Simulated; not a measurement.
LiH: several calculations on one system

## 1. Scan

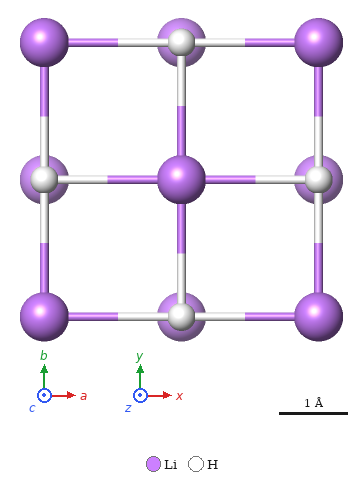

A scan of a crystal of LiH (Fm-3m): the cell is strained in shear in the xy plane, with the atoms kept at their fractional coordinates. x, y and z are the Cartesian axes of the input. The picture shows the reference cell. Style: ball-and-stick. Shown: the conventional cell (4 times the calculation's cell), along the c axis. Lengths and directions refer to the drawn axes.

Computed with DFT PBEsol, scalar-relativistic, plane waves, PAW. Set-up: plane-wave cutoff 420 eV; k-point mesh 10 × 10 × 10; occupations gaussian; smearing width 0.05 eV; no spin polarisation. Energies (free energies at the smearing named) are counted from the cell as listed in its source, which wasn't relaxed.

Input
```yaml
crystal:
  lattice:
    - [0.0, 2.0325, 2.0325]
    - [2.0325, 0.0, 2.0325]
    - [2.0325, 2.0325, 0.0]
  atoms:
    - { symbol: Li, position: [0.0, 0.0, 0.0] }
    - { symbol: H, position: [0.5, 0.5, 0.5] }
basis:
  ecutwfc: 420
kpoints:
  mp_grid: { grid: [10, 10, 10] }
hamiltonian:
  xc: pbesol
scf:
  occupations: { method: gaussian, width: 0.05 }
output:
  forces: true
  stress: true
  eigenvalues: true
```

Give the energy at each point (the strain: −0.1000, −0.0750, −0.0500, −0.0250, 0.0000, 0.0125, 0.0250, 0.0375, 0.0500, 0.0625, 0.0750, 0.0875, 0.1000).

Answer.
```csv
engineering shear strain,ΔE (meV/atom)
−0.1000,11.7
−0.0750,6.5
−0.0500,2.9
−0.0250,0.7
0.0000,0.0
0.0125,0.2
0.0250,0.7
0.0375,1.6
0.0500,2.9
0.0625,4.5
0.0750,6.5
0.0875,8.9
0.1000,11.7
```

Points that are alike by symmetry were computed once.

The lowest computed point lies at the strain 0.00 (0.0 meV/atom). The unrelaxed reference is under a pressure of −2.1 GPa. The distortion takes the space group from Fm-3m to Immm. At the strain −0.10 the cell of the drawing goes a 4.065 → 4.070 Å, b 4.065 → 4.070 Å, γ 90.0° → 95.7°.

The computed profile (hollow markers are points alike by symmetry):

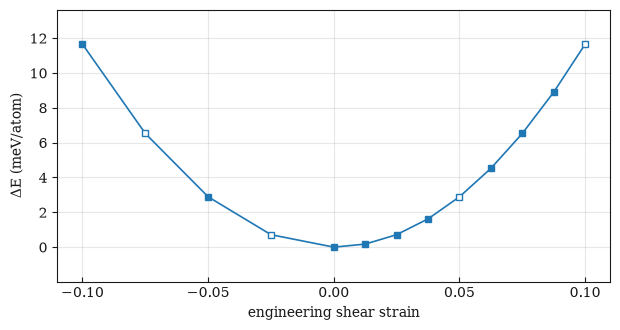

## 2. Scan

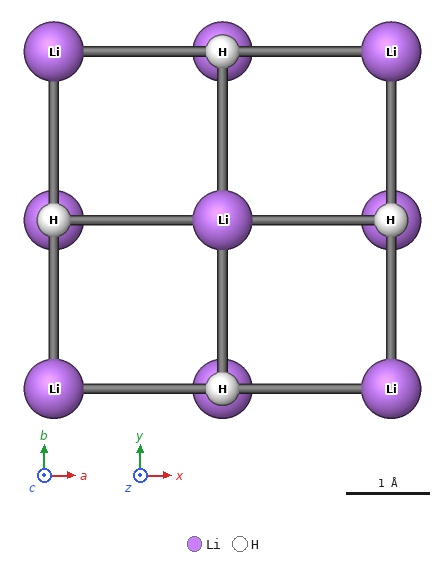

A scan of solid LiH (Fm-3m): the cell is strained equally along x and y and separately along z, with the atoms kept at their fractional coordinates. x, y and z are the Cartesian axes of the input. The picture shows the reference cell. The picture is a ball-and-stick view of the conventional cell (4 times the calculation's cell), seen along the c axis. Lengths and directions refer to the drawn axes.

All numbers below come from an electronic-structure code, DFT PBEsol, scalar-relativistic, plane waves, PAW. Set-up: plane-wave cutoff 420 eV; k-point mesh 10 × 10 × 10; occupations gaussian; smearing width 0.05 eV; no spin polarisation. Energies (free energies at the smearing named) are counted from the cell as listed in its source, which wasn't relaxed.

The input:

The input is the one shown above.

Predict the energy profile on a grid with rows −0.080, −0.040, 0.000, 0.040, 0.080 and columns −0.080, −0.040, 0.000, 0.040, 0.080 (strain along x and y; strain along z).

Answer. Rows: strain along x and y; columns: strain along z; values in meV/atom.

|  | −0.080 | −0.040 | 0.000 | 0.040 | 0.080 |
| --- | --- | --- | --- | --- | --- |
| −0.080 | 30.9 | 19.8 | 17.6 | 21.8 | 30.2 |
| −0.040 | 9.3 | −0.3 | −1.0 | 4.5 | 14.2 |
| 0.000 | 6.7 | −1.0 | 0.0 | 7.1 | 18.4 |
| 0.040 | 17.7 | 12.1 | 15.1 | 24.1 | 37.1 |
| 0.080 | 38.0 | 34.7 | 39.9 | 50.9 | 65.9 |

In pairs of (strain along x and y; strain along z): the lowest computed points lie at (−0.040, 0.000), (0.000, −0.040) (−1.0 meV/atom), the highest at (0.080, 0.080) (65.9 meV/atom). The valley is tilted: raising the in-plane strain is made harder by raising the strain along z. Over the ranges scanned the energy rises more along the first axis, the in-plane strain. The pressure runs from −6.7 GPa at (0.080, 0.080) to 9.4 GPa at (−0.080, −0.080).

As a map, interpolated between the computed points (dots):

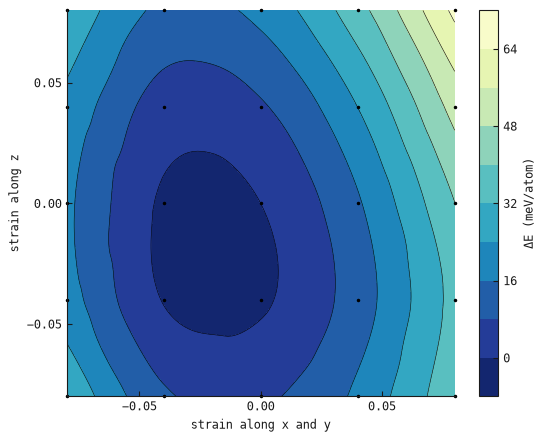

## 3. Energy map

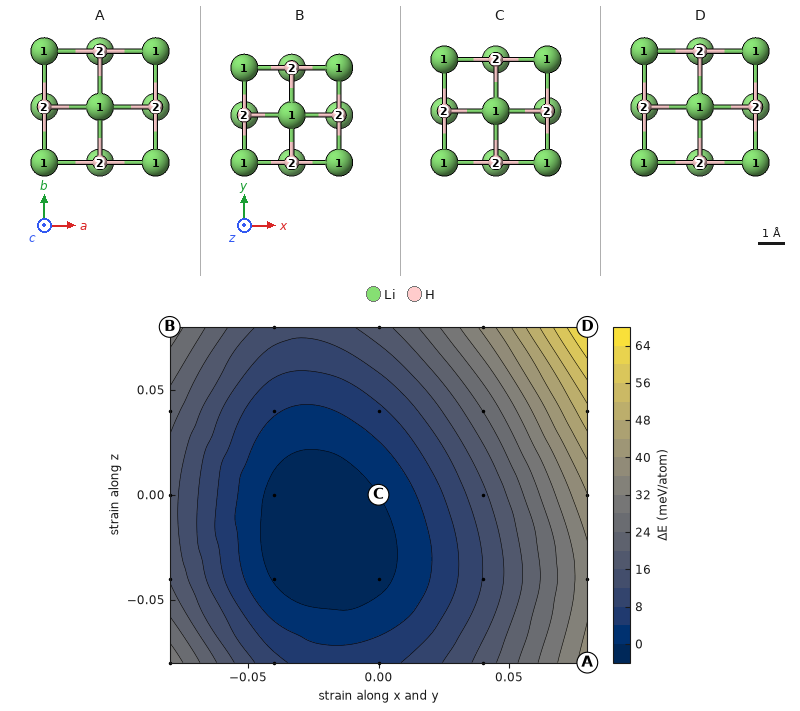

Solid LiH (Fm-3m): the cell is strained equally along x and y and separately along z, with the atoms kept at their fractional coordinates. x, y and z are the Cartesian axes of the input. The map is interpolated between the computed points (dots). The lettered frames are marked on it. The picture is a ball-and-stick view of the conventional cell (4 times the calculation's cell), seen along the c axis. Lengths and directions refer to the drawn axes.

Method: DFT PBEsol, scalar-relativistic, plane waves, PAW. Set-up: plane-wave cutoff 420 eV; k-point mesh 10 × 10 × 10; occupations gaussian; smearing width 0.05 eV; no spin polarisation. Energies (free energies at the smearing named) are counted from the cell as listed in its source, which wasn't relaxed.

Question: Describe the energy landscape.

Answer: In pairs of (strain along x and y; strain along z): the lowest computed points lie at (−0.040, 0.000), (0.000, −0.040) (−1.0 meV/atom), the highest at (0.080, 0.080) (65.9 meV/atom). The valley is tilted: raising the in-plane strain is made harder by raising the strain along z. Over the ranges scanned the energy rises more along the first axis, the in-plane strain. The pressure runs from −6.7 GPa at (0.080, 0.080) to 9.4 GPa at (−0.080, −0.080). The frames lie at A (0.080, −0.080): 38.0 meV/atom, B (−0.080, 0.080): 30.2 meV/atom, C (0.000, 0.000): 0.0 meV/atom, D (0.080, 0.080): 65.9 meV/atom.

Run times: 33 of the runs behind this (PBEsol single point; inputs of 2 atoms) took 0.58 to 1.7 s of wall time each (median 1.1 s), on one thread (processor not recorded). The program was a development build.
